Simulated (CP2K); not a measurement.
## Energy of MnPd along an even scaling of the cell

System: MnPd (P4/mmm, 2 atoms in the cell).
Method: Kohn-Sham DFT of a periodic cell, PBE, GTH-PBE with UZH-TZVP basis (short-range sets on d metals), spin-polarised (CP2K 2026.2).

The 6 runs differ only in the geometry, by an even scaling of the cell at fixed fractional positions. The structure derives from an entry of the Crystallography Open Database.

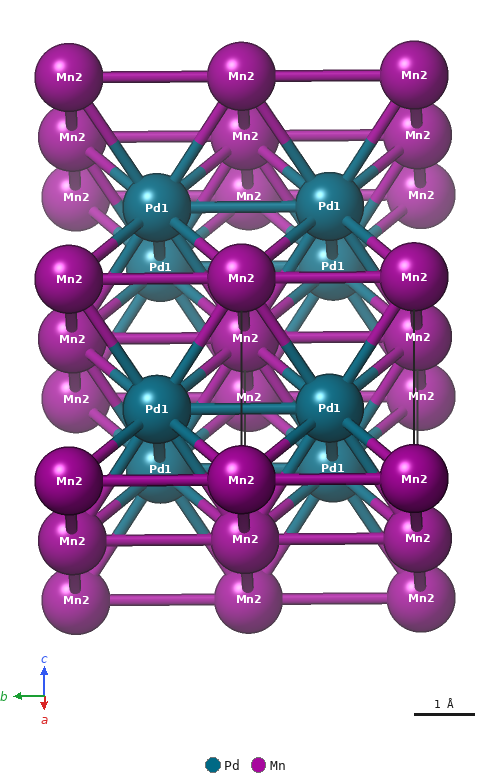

Figure 1. The structure of run 4 (ball-and-stick view of the cell of the calculation, repeated 2 × 2 × 2, seen at an oblique angle; atoms are numbered from 1 in the order of the input).

## Input of run 4
```
&GLOBAL
  PROJECT mnpd_eos
  RUN_TYPE ENERGY_FORCE
  PRINT_LEVEL LOW
&END GLOBAL
&FORCE_EVAL
  METHOD QS
  STRESS_TENSOR ANALYTICAL
  &DFT
    BASIS_SET_FILE_NAME BASIS_MOLOPT_UCL
    POTENTIAL_FILE_NAME GTH_POTENTIALS
    UKS T
    MULTIPLICITY 6
    WFN_RESTART_FILE_NAME previous-RESTART.kp
    &MGRID
      CUTOFF 500
      REL_CUTOFF 60
      NGRIDS 5
    &END MGRID
    &QS
      METHOD GPW
      EPS_DEFAULT 1.0E-10
    &END QS
    &KPOINTS
      SCHEME MONKHORST-PACK 9 9 8
      GAMMA_CENTERED T
      SYMMETRY T
      SYMMETRY_BACKEND SPGLIB
    &END KPOINTS
    &SCF
      SCF_GUESS RESTART
      EPS_SCF 1.0E-6
      MAX_SCF 150
      ADDED_MOS 16 21
      CHOLESKY OFF
      EPS_EIGVAL 1.0E-7
      &DIAGONALIZATION ON
        ALGORITHM STANDARD
      &END DIAGONALIZATION
      &MIXING ON
        METHOD PULAY_MIXING
        ALPHA 0.4
        BETA 1.5
        NBUFFER 6
      &END MIXING
      &SMEAR ON
        METHOD FERMI_DIRAC
        ELECTRONIC_TEMPERATURE [K] 580.226
      &END SMEAR
    &END SCF
    &XC
      &XC_FUNCTIONAL PBE
      &END XC_FUNCTIONAL
    &END XC
    &PRINT
      &KPOINTS ON
      &END KPOINTS
      &MULLIKEN ON
      &END MULLIKEN
      &MO ON
        ENERGIES T
        OCCUPATION_NUMBERS T
        &EACH
          QS_SCF 0
        &END EACH
        ADD_LAST NUMERIC
      &END MO
    &END PRINT
  &END DFT
  &SUBSYS
    &CELL
      ABC 2.8960535354 2.8960535354 3.6087424138
      ALPHA_BETA_GAMMA 90.0000000000 90.0000000000 90.0000000000
      PERIODIC XYZ
    &END CELL
    &COORD
      SCALED
      Pd  0.5000000000 0.5000000000 0.5000000000
      Mn  0.0000000000 0.0000000000 0.0000000000
    &END COORD
    &KIND Pd
      BASIS_SET TZVP-MOLOPT-SR-GTH-q18
      POTENTIAL GTH-PBE-q18
    &END KIND
    &KIND Mn
      BASIS_SET TZVP-MOLOPT-SR-GTH-q15
      POTENTIAL GTH-PBE-q15
      MAGNETIZATION 4.0
    &END KIND
    &PRINT
      &ATOMIC_COORDINATES ON
      &END ATOMIC_COORDINATES
      &CELL ON
      &END CELL
    &END PRINT
  &END SUBSYS
  &PRINT
    &FORCES ON
    &END FORCES
    &STRESS_TENSOR ON
    &END STRESS_TENSOR
  &END PRINT
&END FORCE_EVAL
```

Command:
```bash
OMP_NUM_THREADS=1 cp2k.psmp -i mnpd_eos.inp -o mnpd_eos.out
```

Lattice vectors (Å) and fractional positions of run 4:
```
   2.896054    0.000000    0.000000
   0.000000    2.896054    0.000000
   0.000000    0.000000    3.608742
Pd  0.500000  0.500000  0.500000
Mn  0.000000  0.000000  0.000000
```

Run 3 differs from it as follows:
```diff
-      ABC 2.8960535354 2.8960535354 3.6087424138
+      ABC 2.8576906934 2.8576906934 3.5609388723
```

## Results, with one run withheld

| run | volume per atom (Å³) | free energy per atom, from the lowest run given (meV) | pressure (GPa) |
| --- | --- | --- | --- |
| 1 | 13.947 | 59.59 | 15.44 |
| 2 | 14.243 | 34.84 | 11.36 |
| 3 | 14.540 | ? | ? |
| 4 | 15.133 | 0.40 | 1.53 |
| 5 | 15.430 | 0.00 | −1.05 |
| 6 | 15.727 | 4.13 | −3.36 |

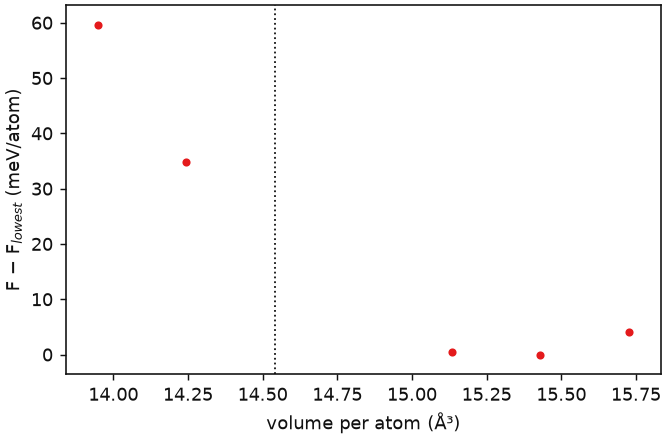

Figure 2. Free energy per atom of the runs given; the dotted line marks run 3.

Estimate the energy of run 3 from the others.

A cubic polynomial in V^(−2/3) (the Birch–Murnaghan form), fitted to the 5 runs given, misses them by at most 0.01 meV per atom. With x = V^(−2/3) − 0.16538 Å⁻², it reads F = 5.0701 + 3482.5 x + 5.5632e+05 x² + 1.3506e+06 x³ (meV per atom). At run 3 it gives 17.17 meV per atom, and the run itself gives 17.25. The slope of the fit gives a pressure −dF/dV of 7.73 GPa there, and the run prints 7.71 GPa. The fit has its minimum at 15.306 Å³ per atom, where V d²F/dV² gives 133 GPa. Cell shape and fractional positions are held, so this is the stiffness under even scaling; the relaxed bulk modulus wasn't computed.

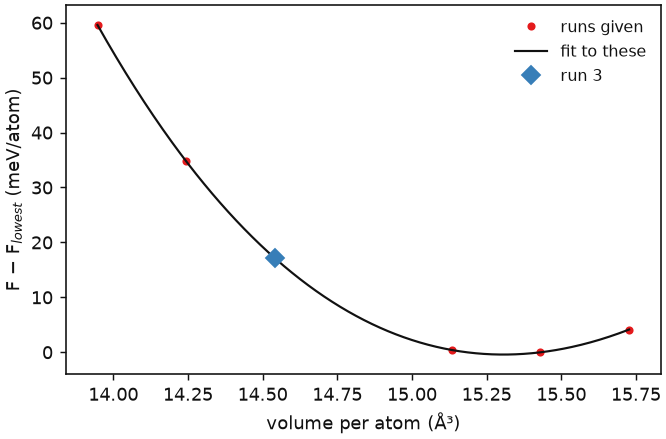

Figure 3. The fit and the withheld run.

## Some lines of the output (run 3)
```
[...]
 CELL| Volume [angstrom^3]:                                            29.080037
 CELL_REF| Volume [angstrom^3]:                                        29.080037
                        Smear method:                                FERMI_DIRAC
  Step     Update method      Time    Convergence         Total energy    Change
  Fermi energy:                                                 0.49943189953831
  Total energy:                                              -231.39646366305607
  Total energy (extrapolated to T->0):                       -231.39635411650360
 MO| E(Fermi):            0.499432 a.u.         13.590233 eV
```

Cost: 6 timed runs behind this (PBE single point; inputs of 2 atoms) needed 2.6 to 3.5 min of wall time each (median 2.8 min), on one thread of AMD EPYC 7R43 (Zen 3). The hosts were shared with other jobs, which can slow a run.
